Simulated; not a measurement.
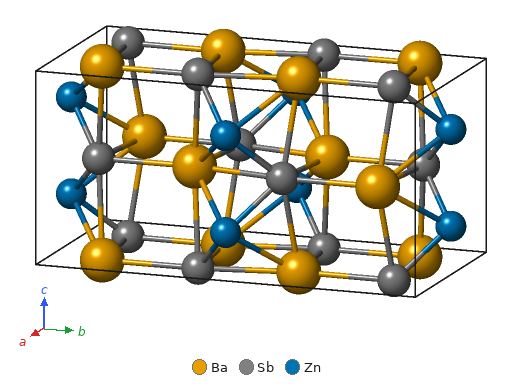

Ball-and-stick representation of a periodic structure, projected slightly off an axis. Atoms at the boundary of the conventional unit cell (the box) are drawn once for each face, edge or corner they touch. Cell: a = 7.14 Å, b = 14.04 Å, c = 6.91 Å, α = 90.00°, β = 90.00°, γ = 90.00°.

Shown is a measured structure from the Crystallography Open Database, scaled to 98.0 % of the listed volume, as it stood before any relaxation. A calculation with the program used it as input.

### Describe the crystal.

The solid is Ba2ZnSb2. Space group: Ibam (No. 72). Lattice: body-centred orthorhombic. Counting shared atoms by their share gives 8 Ba, 4 Zn, 8 Sb, or 20 atoms. Each Ba is bonded to six Sb and two Zn (about 3.5 to 3.6 Å to Sb, 3.4 Å to Zn). Sb bonds to six Ba and two Zn (about 3.5 to 3.6 Å to Ba, 2.8 Å to Zn). Zn bonds to four Ba and four Sb in a distorted cubic arrangement (about 3.4 Å to Ba, 2.8 Å to Sb). With all bonds counted the structure is a three-dimensional framework. Leaving out the bonds to Ba, what remains is ZnSb2 chains along [001].

Computational set-up: DFT, PAW plane waves, PBE, plane waves up to 420 eV, k-points about 0.25 Å⁻¹ apart, Gaussian smearing of 0.042 eV, no spin polarisation.

### What does the calculation say: metal or gapped?

A semiconductor at this level, with a gap of 0.39 eV on the k-mesh.

### What are the atomic charges by Bader's partition?

Ba +1.22 e; Zn +0.11 e; Sb -1.27 e.

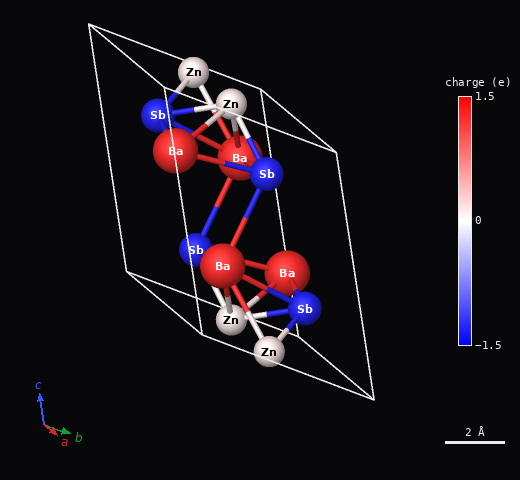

The atoms coloured by those charges. The run's cell of 10 atoms is drawn in a reduced setting, so axes and origin can differ from the first picture.

### Can this geometry be taken as optimised?

No. The largest force is 0.11 eV/Å, on Sb. The pressure is 1.9 GPa, so the cell would expand.

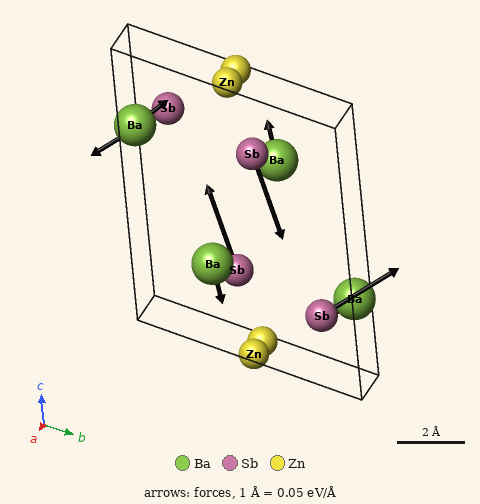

The forces as arrows. The run's cell of 10 atoms is drawn in a reduced setting, so axes and origin can differ from the first picture.

Run time: the run behind this (10 atoms in its input) took 4.4 min of wall time on one thread (processor not recorded). The program was a development build.
